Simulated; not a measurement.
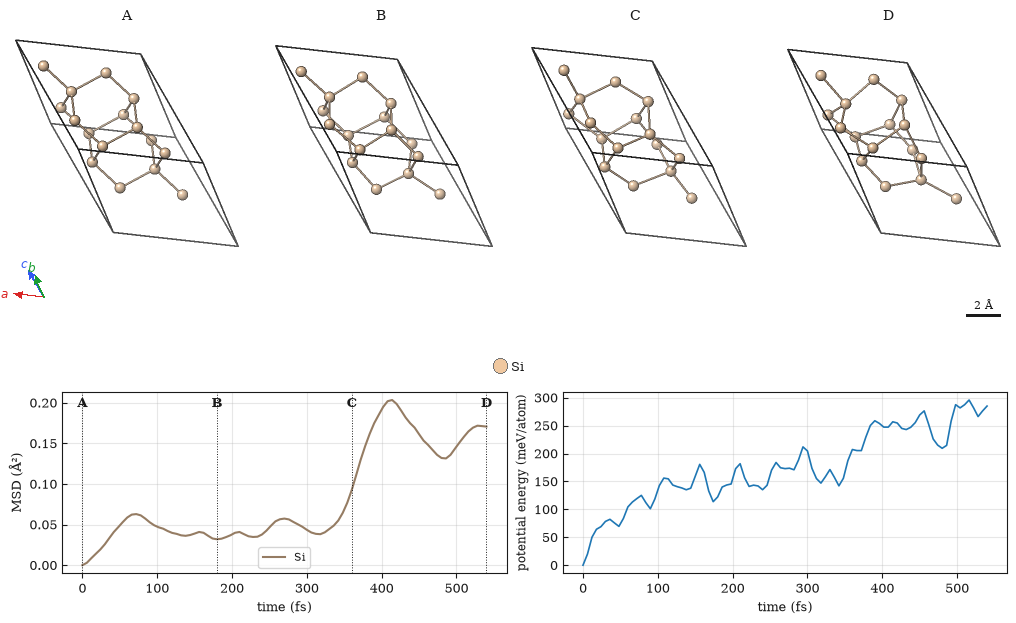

Molecular dynamics of a 16-atom cell of Si (set up in Fd-3m), 540 fs long. Frames (A at 0 fs, B at 180 fs, C at 360 fs, D at 540 fs) and the history of the run. Style: ball-and-stick. Shown: the reduced simulation cell, from a free direction. Bonds to atoms that aren't drawn are left out. Lengths and directions refer to the drawn axes.

Level of theory: DFT PBE, scalar-relativistic, plane waves, PAW. Run with plane-wave cutoff 420 eV; k-point mesh 2 × 2 × 2; Fermi-Dirac smearing 0.103 eV; volume 1.04 times that of the reference cell; Langevin thermostat and barostat (NPT); set temperature 1200 K; time step 6 fs; friction 0.02 per fs; target pressure 10 GPa.

Q: What do the frames and curves show?

A: In the second half of the run the atoms are, in the root-mean-square, this far from where they began (common drift taken out): Si 0.35 Å. That is small against the typical shortest distance between atoms in the first frame, about 2.4 Å: the atoms vibrate about their sites and the arrangement holds. Over the second half the temperature averages 1118 K (spread ±159 K). The potential energy still changes at the end, so equilibrium isn't shown. The potential energy in the second half lies on average 225 meV per atom above the first frame. The mean pressure there is 9.3 GPa. The volume ends −13.0 % from the start. The conserved quantity moves between −2.6 and 5.4 meV per atom from its start, in jumps that begin near 0 fs. That is too much for reliable dynamics. The time step of 6 fs is long for the fastest vibrations here (lightest element silicon).

The run took 4.5 min on 4 threads of Arm Neoverse N1, on a shared host, peak memory 0.67 GiB.
